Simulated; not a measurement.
Cell and atoms:

```yaml
crystal:
  lattice:
    - [3.85158, 0.00000, 0.00000]
    - [0.00000, 3.85158, 0.00000]
    - [0.00000, 0.00000, 3.85158]
  atoms:
    - { symbol: Ba, position: [0.50000, 0.50000, 0.50000] }
    - { symbol: Ti, position: [0.00000, 0.00000, 0.00000] }
    - { symbol: O, position: [0.50000, 0.00000, 0.00000] }
    - { symbol: O, position: [0.00000, 0.50000, 0.00000] }
    - { symbol: O, position: [0.00000, 0.00000, 0.50000] }
```

What does this file describe?

The material is BaTiO3. The structure has Pm-3m (No. 221) symmetry and a primitive cubic lattice. The structure is of the kind named cubic perovskite. Content of the cell: 1 Ba, 1 Ti, 3 O (Z = 1). The polyhedra are TiO6 octahedra; they share corners. Ba is linked to twelve O in a cuboctahedral arrangement at 2.72 Å. The Ti atoms are each bonded to six O in an octahedral arrangement at 1.93 Å. The coordination shell of O holds four Ba and two Ti in a distorted octahedral arrangement (2.72 Å to Ba, 1.93 Å to Ti). The bonds build a three-dimensional framework.

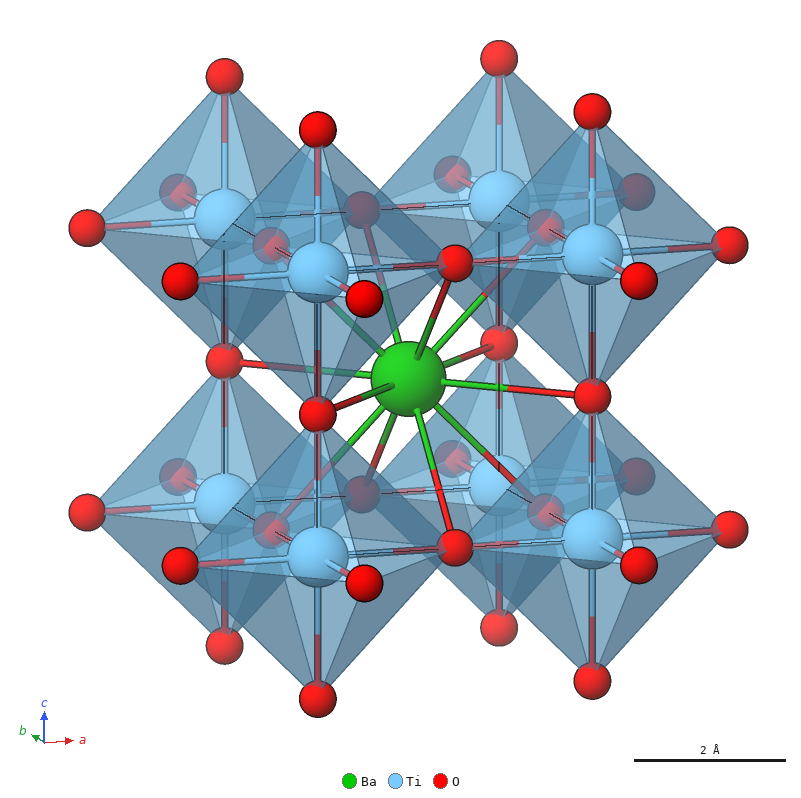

The crystal in a polyhedral representation, seen slightly off an axis. The conventional unit cell is outlined; an atom on or near a face, edge or corner is repeated at each equivalent position. A few atoms beyond the faces are included.

It goes back to a structure based on an entry of the Crystallography Open Database. The cell was then strained or its atoms displaced on purpose. An electronic-structure calculation with the program was run on it.

At this level of theory the cell isn't at rest (compressed, at 28 GPa), so its distances can differ from those at equilibrium, the more so the softer the solid.

Timing: the PBE single point behind this (5 atoms in its input) took 2.2 s of wall time on one thread of Intel Xeon Platinum 8488C (Sapphire Rapids). Launch command: `dft run input.yaml --threads 1 --pin off --max-ram 2560MiB --backend cpu --events-out ev --progress --plain --runs-dir out`. The host was shared, so the time is rough. The program was a development build.
